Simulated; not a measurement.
Consider Al$_{7}$In$_{9}$Sb$_{16}$ (cell with a defect).

```
CELL_PARAMETERS angstrom
0.00000 9.07664 6.43071
9.07664 0.00000 -6.43071
-9.07664 0.00000 -6.43071
ATOMIC_POSITIONS crystal
In 0.00000 0.25000 0.75000
Al 0.49590 0.99757 0.49757
Al 0.00000 0.50243 0.49833
Al 0.00000 0.99833 0.00243
Al 0.50000 0.75000 0.75000
Al 0.50000 0.25000 0.25000
Al 0.00000 0.75000 0.25000
Al 0.50410 0.50167 0.00167
In 0.25184 0.25040 0.49830
In 0.74816 0.99856 0.24646
In 0.25210 0.50170 0.25354
In 0.25184 0.99830 0.75040
In 0.74816 0.74646 0.49856
In 0.74790 0.24960 0.00144
In 0.25210 0.75354 0.00170
In 0.74790 0.50144 0.74960
Sb 0.25043 0.50951 0.51045
Sb 0.74957 0.25907 0.26002
Sb 0.24785 0.75717 0.25717
Sb 0.26223 0.25909 0.75909
Sb 0.73777 0.99687 0.49687
Sb 0.75215 0.50932 0.00932
Sb 0.25043 0.01045 0.00951
Sb 0.74957 0.76002 0.75907
Sb 0.00000 0.99068 0.24283
Sb 0.49905 0.73998 0.98955
Sb 0.00000 0.24091 0.00313
Sb 0.00000 0.74283 0.49068
Sb 0.49905 0.48955 0.23998
Sb 0.50095 0.99049 0.74093
Sb 0.00000 0.50313 0.74091
Sb 0.50095 0.24093 0.49049
```

Method: DFT PBE, scalar-relativistic, plane waves, PAW.

> Predict the valence pseudo-density and electron localisation function between the atoms.

Al–Sb (2.71 Å): ρ at the midpoint is about 0.39 e/Å³; the ELF is about 0.85 at the midpoint.
In–Sb (2.83 Å): ρ at the midpoint is about 0.35 e/Å³; the ELF peaks at about 0.65 between the atoms.

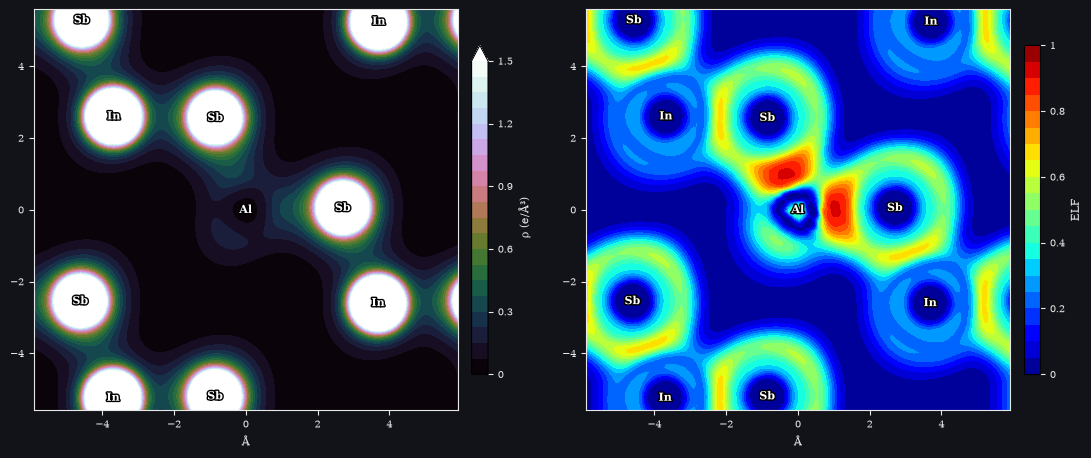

Computed valence pseudo-density and electron localisation function on the (010) plane of the calculation cell, in this order. 

The density is the valence pseudo-density of a PAW calculation; it isn't the true density close to the nuclei.

Cost: the PBE relaxation behind this (32 atoms in its input) took 89 s of wall time on 4 threads of Intel Xeon Platinum 8488C (Sapphire Rapids), with a peak memory of 3.4 GiB. The command was `dft run input.yaml --threads 4 --pin off --max-ram 10240MiB --backend cpu --events-out ev --progress --plain --runs-dir out`. The host was shared, so the time is rough. The program was a development build.
